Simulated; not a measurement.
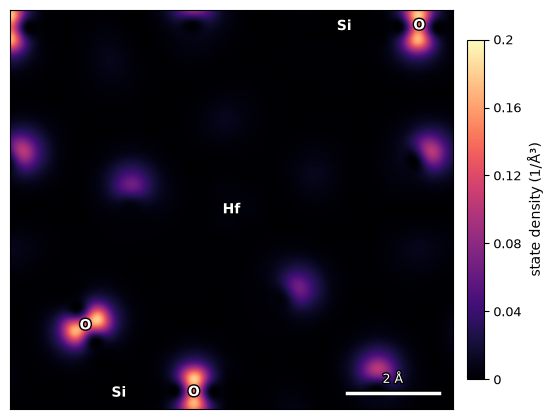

Figure. HfSiO$_{4}$. Density of the Kohn–Sham states from −0.6 to 0.0 eV about the valence-band maximum (the top of the valence band), scaled to one electron a cell: a map on the (111) plane of the conventional cell.

Space group I4_1/amd; not relaxed (largest force 0.3 eV/Å); the calculation finds a residual pressure of about 8 GPa at this fixed cell.

Method: DFT PBE, scalar-relativistic, plane waves, PAW.

In a PAW calculation such maps are meaningful between the atoms, not at the nuclei.

Input file:

```
crystal:
  lattice:
    - [-3.28625, 3.28625, 2.9816]
    - [3.28625, -3.28625, 2.9816]
    - [3.28625, 3.28625, -2.9816]
  atoms:
    - { symbol: Hf, position: [0.75, 0.25, 0.5] }
    - { symbol: Hf, position: [0.0, 0.0, 0.0] }
    - { symbol: Si, position: [0.25, 0.75, 0.5] }
    - { symbol: Si, position: [0.5, 0.5, 0.0] }
    - { symbol: O, position: [0.1353, 0.3198, 0.8155] }
    - { symbol: O, position: [0.0698, 0.7543, 0.6845] }
    - { symbol: O, position: [0.5043, 0.3198, 0.1845] }
    - { symbol: O, position: [0.0698, 0.3853, 0.3155] }
    - { symbol: O, position: [0.6147, 0.9302, 0.6845] }
    - { symbol: O, position: [0.6802, 0.8647, 0.1845] }
    - { symbol: O, position: [0.2457, 0.9302, 0.3155] }
    - { symbol: O, position: [0.6802, 0.4957, 0.8155] }
basis:
  ecutwfc: 500
  fft_grid_basis: typed
kpoints:
  mp_grid: { grid: [6, 6, 6] }
hamiltonian:
  xc: pbe
scf:
  occupations: { method: gaussian, width: 0.05 }
  n_extra_bands: 12
output:
  forces: true
  stress: false
  eigenvalues: true
  bader: false
  write_density: false
  volumetric_format: npy
  band_densities:
    - { e_range: [-3.33, -2.72] }
    - { e_range: [2.72, 3.33] }
    - { e_range: [-10.44, -7.86] }
    - { e_range: [-7.86, -5.3] }
    - { e_range: [-10.45, -2.7] }
    - { e_range: [-13.01, -12.89] }
    - { e_range: [-21.97, -19.36] }
  dos:
    e_range: [-30, 8]
    de: 0.02
    method: { smearing: { sigma: 0.03, scheme: gaussian } }
    projected: { site_lists: { Hf: [Hf], O: [O], Si: [Si] } }
checkpoint:
  read: start.run
  write: ck
  compress: false
  write_wavefunctions: false
  write_every: 100000
```

Command:

```sh
dft run input.yaml --threads 2 --pin off --max-ram 4096MiB --backend cpu --events-out ev --progress --plain --runs-dir out
```

The picture shows the conventional cell (a = 6.57 Å, b = 6.57 Å, c = 5.96 Å, α = 90.00°, β = 90.00°, γ = 90.00°).

Which atoms and orbitals make up these states?

Answer. Löwdin projections on the PAW files' atomic orbitals give O 2p (over 95 %).
In space (atomic cells sized by Bader volumes) the density divides as O over 95 %, Hf little and Si little.
It nearly vanishes midway along the shortest O–Si contact.
It nearly vanishes midway along the shortest Hf–O contact.
Little of the density lies between the atoms' surroundings.

Timing: of two timed runs behind this (inputs of 12 atoms), the shorter took 9 s of wall time and the longer 51 s, on 2 threads of Intel Xeon 6975P-C (Granite Rapids). The hosts were shared with other jobs. The program was a development build.
